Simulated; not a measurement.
System: Li₂S, space group Fm-3m (No. 225).

Input of the run:
```
crystal:
  lattice:
    - [0.0, 2.827314135, 2.827314135]
    - [2.827314135, 0.0, 2.827314135]
    - [2.827314135, 2.827314135, 0.0]
  atoms:
    - { symbol: Li, position: [0.25, 0.25, 0.25] }
    - { symbol: Li, position: [0.75, 0.75, 0.75] }
    - { symbol: S, position: [0.0, 0.0, 0.0] }
basis:
  ecutwfc: 420
kpoints:
  mp_grid: { grid: [8, 8, 8] }
hamiltonian:
  xc: pbesol
scf:
  occupations: { method: fixed }
output:
  eigenvalues: true
phonons:
  method: dfpt
  dielectric: true
  rigid_motions: translations
  raman: true
  eigenvectors: true
```

Launched with:
```bash
dft run input.yaml --threads 1 --pin off --max-ram 4096MiB --backend cpu --events-out ev --progress --plain --runs-dir out
```

Calculation: static Raman activity and infrared intensity of zone-centre phonons of an insulator with atoms at rest in the given cell, summed over the level, zero field, imaginary frequencies are negative; plane waves with PAW datasets. Level: PBEsol, no spin polarisation.

```csv
setting,value
wave cutoff,420 eV
k mesh,8×8×8
occupations,fixed
pressure,0 GPa
```

What does the calculation give for the infrared and Raman spectrum of the zone-centre phonons?

The strongest infrared line is at 334.9 cm⁻¹, the only infrared-active level. The strongest Raman line is at 384.7 cm⁻¹, the only Raman-active level. No mode is active in both spectra, the mutual exclusion of a crystal with an inversion centre.

```tsv
frequency (cm⁻¹)	degeneracy	infrared ((D/Å)²/amu)	Raman (Å⁴/amu)
334.9	3	24.9	0
384.7	3	0	12.4
```

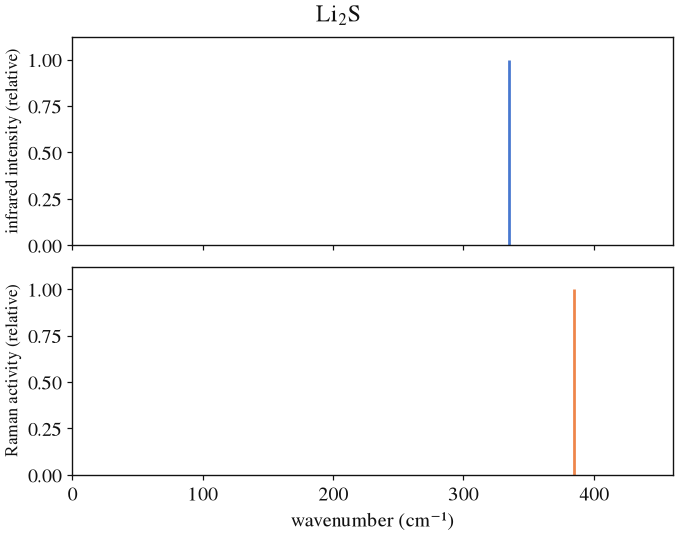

Each panel is scaled to its strongest line. These are zero-field (TO) frequencies; inactive modes don't show.

The PBEsol phonon run behind this took 40 s of wall time on one thread of AMD EPYC 9R45 (Zen 5), with a peak memory of 0.63 GiB. The host was shared, and the program was a development build.
